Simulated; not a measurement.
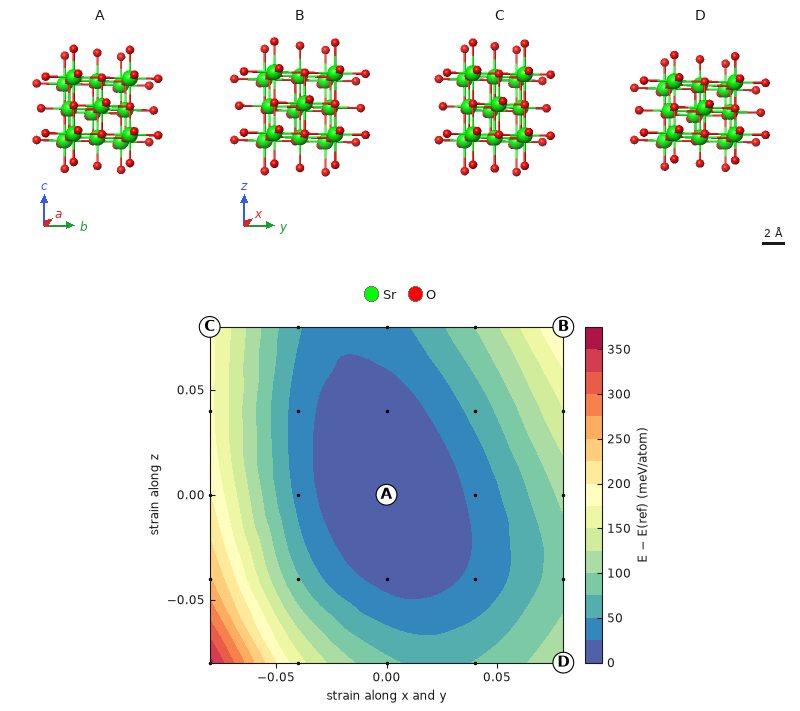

Energy scan for a crystal of SrO (Fm-3m), in which the cell is strained equally along x and y and separately along z, with the atoms kept at their fractional coordinates. x, y and z are the Cartesian axes of the input. The map is interpolated between the computed points (dots). The lettered frames are marked on it. The picture is a ball-and-stick view of the conventional cell (4 times the calculation's cell), seen along the a axis, with a slight tilt. Lengths and directions refer to the drawn axes.

These are results of DFT PBE, scalar-relativistic, plane waves, PAW, not measurements. Settings: plane-wave cutoff 420 eV; k-point mesh 8 × 8 × 8; occupations gaussian; smearing width 0.05 eV; no spin polarisation. Energies (free energies at the smearing named) are counted from the relaxed crystal.

Where is the lowest point of the map, and what else does it tell?

Answer. In pairs of (strain along x and y; strain along z): the lowest computed point lies at (0.000, 0.000) (0 meV/atom), the highest at (−0.080, −0.080) (358 meV/atom). The valley is tilted: raising the in-plane strain is made harder by raising the strain along z. Over the ranges scanned the energy rises more along the first axis, the in-plane strain. The pressure runs from −11.7 GPa at (0.080, 0.080) to 37.1 GPa at (−0.080, −0.080). The frames lie at A (0.000, 0.000): 0 meV/atom, B (0.080, 0.080): 204 meV/atom, C (−0.080, 0.080): 183 meV/atom, D (0.080, −0.080): 118 meV/atom.

The computed points:

Rows: strain along x and y; columns: strain along z; values in meV/atom.

|  | −0.080 | −0.040 | 0.000 | 0.040 | 0.080 |
| --- | --- | --- | --- | --- | --- |
| −0.080 | 358 | 254 | 202 | 182 | 183 |
| −0.040 | 160 | 77 | 43 | 39 | 53 |
| 0.000 | 81 | 17 | 0 | 12 | 40 |
| 0.040 | 76 | 31 | 31 | 58 | 100 |
| 0.080 | 118 | 90 | 107 | 149 | 204 |

Time and hardware: 25 of the runs behind this (PBE single point; inputs of 2 atoms) took 0.7 to 1.7 s of wall time each (median 1.3 s), on one thread (processor not recorded). The program was a development build.
